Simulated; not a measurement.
## Rh: a failed or faulty run and its cure

System: Rh (Fm-3m, 1 atom in the cell).
Method of the first run: DFT, PBE, plane waves, PAW.

The structure derives from an entry of the Crystallography Open Database. Text and figures count atoms from 1; the logs count them from 0 in places.

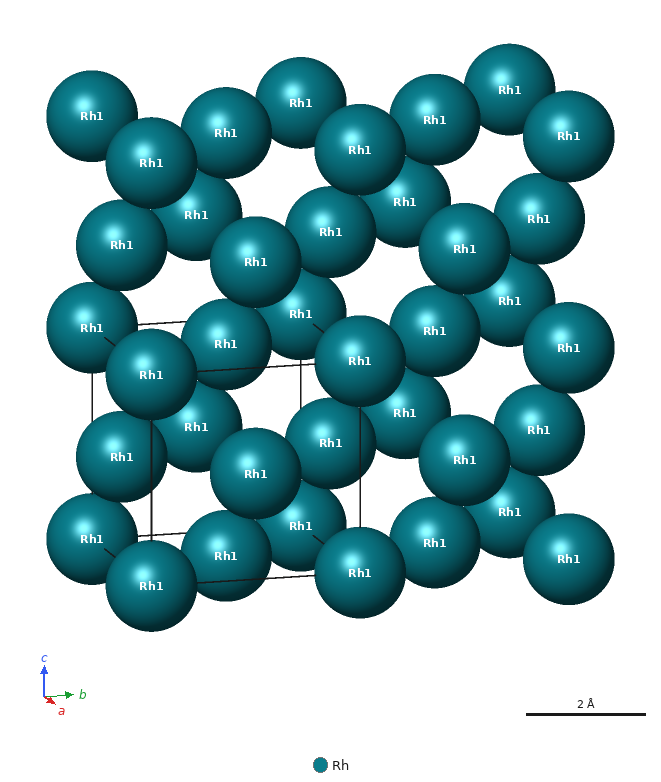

**Figure 1.** The structure as given in the input (spheres-only view of the cell 4 times as large as that of the calculation, set on its symmetry axes, repeated 1 × 2 × 2, seen slightly off an axis; atoms are numbered from 1 in the order of the input).

**Input file, the first run**
```yaml
crystal:
  lattice:
    - [0.0, 1.835103292, 1.835103292]
    - [1.835103292, 0.0, 1.835103292]
    - [1.835103292, 1.835103292, 0.0]
  atoms:
    - { symbol: Rh, position: [0.0, 0.0, 0.0] }
basis:
  ecutwfc: 420
kpoints:
  mp_grid: { grid: [18, 18, 18] }
hamiltonian:
  xc: pbe
scf:
  occupations: { method: gaussian, width: 0.1 }
  max_iter: 75
output:
  forces: true
  eigenvalues: true
  stress: true
magnetization:
  spin_polarized: many
```

Command:
```bash
dft run input.yaml --threads 1 --pin off --max-ram 2560MiB --backend cpu --events-out ev --progress --plain --runs-dir out
```

Hardware: 1 thread of Intel Xeon @ 2.50GHz (Skylake/Cascade Lake), 192 GiB of memory available, shared host.

**Output (the first run)**
```
Error: YAML parse error: error: line 22 column 19: invalid boolean (strict mode expects true/false)
  --> <input>:22:19
   |
20 |   stress: true
21 | magnetization:
22 |   spin_polarized: many
   |                   ^ invalid boolean (strict mode expects true/false)
```

### What went wrong, and how is the input to be mended?

A setting was made wrong on purpose: a value of the wrong type (`magnetization.spin_polarized`). The program refused the input: “YAML parse error: error: line 22 column 19: invalid boolean (strict mode expects true/false) --> <input>:22:19 | 20 | stress: true 21 | magnetization: 22 | spin_polarized: many | ^ invalid boolean (strict mode expects true/false)”

A run of the same system that converges differs from this input as follows (lines with − go, lines with + come):
```diff
-  max_iter: 75
-magnetization:
-  spin_polarized: many
```

**Output, shortened to warnings, some set-up lines, iterations and results (the second run)**
```
Basis set: ecut = 420 eV, 259 PW (Γ), exchange–correlation on 36×36×36 points (8 copies of the dense FFT grid, shifted against one another)
Symmetry: 48 space group operations
k-points: 195 of 5832
Initial density: superposition of atomic densities (neutral atoms: chi_scale 0, normalization atom), corrected by the library's trained network
[...]
SCF iter   1: F=—  HF=-6402.680881 eV  |F-HF|=—  |Δ(HF+E_count)|=         —  Δρ=3.33e-3  dr2=3.77e-4  ethr=1.77e-3  ⟨swp⟩=5.0  Hψ=14055  notcnv=0
SCF iter   2: F=—  HF=-6402.681150 eV  |F-HF|=—  |Δ(HF+E_count)|=   2.69e-4  Δρ=1.65e-3  dr2=6.31e-5  ethr=2.22e-6  ⟨swp⟩=2.1  Hψ=5190  notcnv=0
SCF iter   3: F=—  HF=-6402.681257 eV  |F-HF|=—  |Δ(HF+E_count)|=   1.07e-4  Δρ=6.21e-4  dr2=1.51e-5  ethr=3.71e-7  ⟨swp⟩=2.1  Hψ=3450  notcnv=0
SCF iter   4: F=—  HF=-6402.681272 eV  |F-HF|=—  |Δ(HF+E_count)|=   1.51e-5  Δρ=8.73e-5  dr2=2.23e-7  ethr=8.86e-8  ⟨swp⟩=2.2  Hψ=3468  notcnv=0
SCF iter   5: F=-6402.681272 eV  HF=-6402.681272 eV  |F-HF|=1.97e-9  |Δ(HF+E_count)|=   2.07e-7  Δρ=9.06e-6  dr2=4.98e-9  ethr=1.31e-9  ⟨swp⟩=2.1  Hψ=3474  notcnv=0
SCF iter   6: F=-6402.681272 eV  HF=-6402.681272 eV  |F-HF|=2.01e-10  |Δ(HF+E_count)|=  2.15e-10  Δρ=2.64e-6  dr2=4.30e-10  ethr=2.93e-11  ⟨swp⟩=2.6  Hψ=8506  notcnv=0
SCF 1 converged in 6 iterations: F = -6402.681272 eV  dr2 = 4.30e-10
SCF converged after 6 iterations
Free energy (F): -6402.681272 eV
Harris-Foulkes:  -6402.681272 eV  (|F-HF|=2.01e-10)
Internal energy: -6402.675576 eV  (E = F + TS)
E sigma→0 (E₀):  -6402.678424 eV
Entropy (-TS):   -0.005696 eV (-5.696 meV/atom)
Fermi energy:    25.635322 eV
--- Per-component energies (eV) ---
  E_band       = -37.583868
  E_kinetic    = 577.877063
  E_local      = -1432.533841  (includes V_loc(G=0)·N_el)
  E_nonlocal   = 354.716363
  E_hartree    = 507.319825
  E_xc         = -223.633085
  E_vxc        = -280.948100  (∫ρ·V_xc dr)
  E_paw        = -3587.128734  (= ΣΔE_a)
  E_vpaw       = -271.336606  (= ΣTr[D̂ρ^β])
  E_aug_tail   = 0.000882  (compensation charges beyond the density's cutoff)
  E_ewald      = -2599.294048
  E_smearing   = -0.005696  (= −TS)
  E_closure    = -0.000000  (closes the sum)
  Σ components = -6402.681272   (vs F -6402.681272, Δ=0.00e0)
--- Forces (eV/Å), atoms counted from 1 ---
  atom   1  Rh    -0.00000000     0.00000000     0.00000000
  max |Σ_I F_I| component: 6.98e-32 eV/Å
--- Stress (GPa, compression-positive) ---
       45.652805      -0.000000      -0.000000
        0.000000      45.652805       0.000000
        0.000000       0.000000      45.652805
  P = ⅓ Tr σ = 45.6528 GPa (456.528 kbar)
```

**The two runs side by side**

| quantity | the first run | the second run |
| --- | --- | --- |
| outcome | refused | converged |
| free energy per atom (eV) | – | −6402.6813 |
| gap on the mesh (eV) | – | 0.00 |
| pressure (GPa) | – | 45.65 |
| volume per atom (Å³) | – | 12.36 |
| largest force (eV/Å) | – | 0.000 |
| SCF iterations | – | 6 |
| irreducible k-points | – | 195 |
| plane waves at Γ | – | 259 |

Notes on the second run: The cell is under a pressure of 46 GPa at this level, so it is not at its volume of zero pressure.
